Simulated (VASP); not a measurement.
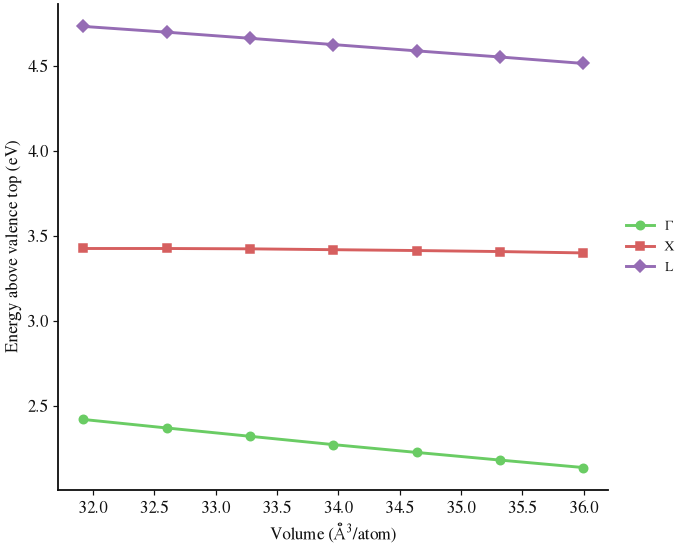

Lowest conduction level at each named k point, counted from the valence-band top at X.

System: antifluorite-type K$_{2}$S, space group Fm-3m, 3 atoms in the primitive cell. The cell is scaled uniformly. Method: PBEsol, VASP PAW PBE potentials, release 64 (K_sv, S), no spin polarisation, no spin-orbit coupling, 6×6×6 k mesh, 520 eV cutoff (VASP 6.6.1).

How does each level move from 31.92 Å³/atom to 36.00 Å³/atom?

Γ falls by 0.28 eV, X stays within 0.03 eV and L falls by 0.22 eV.

Which of these conduction levels is lowest, and does that change?

The lowest is the one at Γ, over the whole range, so among these points the gap stays indirect.

What are the deformation potentials dE/d ln V?

Straight lines against ln V have slopes of −2.4 eV at Γ, −0.2 eV at X and −1.8 eV at L.

The values:
| volume | Γ (eV) | X (eV) | L (eV) |
| --- | --- | --- | --- |
| 31.92 Å³/atom | 2.42 | 3.42 | 4.73 |
| 32.60 Å³/atom | 2.37 | 3.42 | 4.70 |
| 33.28 Å³/atom | 2.32 | 3.42 | 4.66 |
| 33.96 Å³/atom | 2.27 | 3.42 | 4.62 |
| 34.64 Å³/atom | 2.22 | 3.41 | 4.59 |
| 35.32 Å³/atom | 2.18 | 3.41 | 4.55 |
| 36.00 Å³/atom | 2.14 | 3.40 | 4.51 |

The PAW data sets were made with another functional. LDA, GGA and most meta-GGA functionals understate gaps. The cell is a database's computed one.

Wall times with 3 atoms in the input: PBEsol equation of state (6 runs), 39 to 42 s each; PBEsol single point, 45 s. They ran on one MPI rank of Intel Xeon Platinum 8488C (Sapphire Rapids). Launch command: `mpirun -np 1 vasp_std > vasp.out`. This isn't a like-for-like benchmark. The hosts were shared with other jobs.
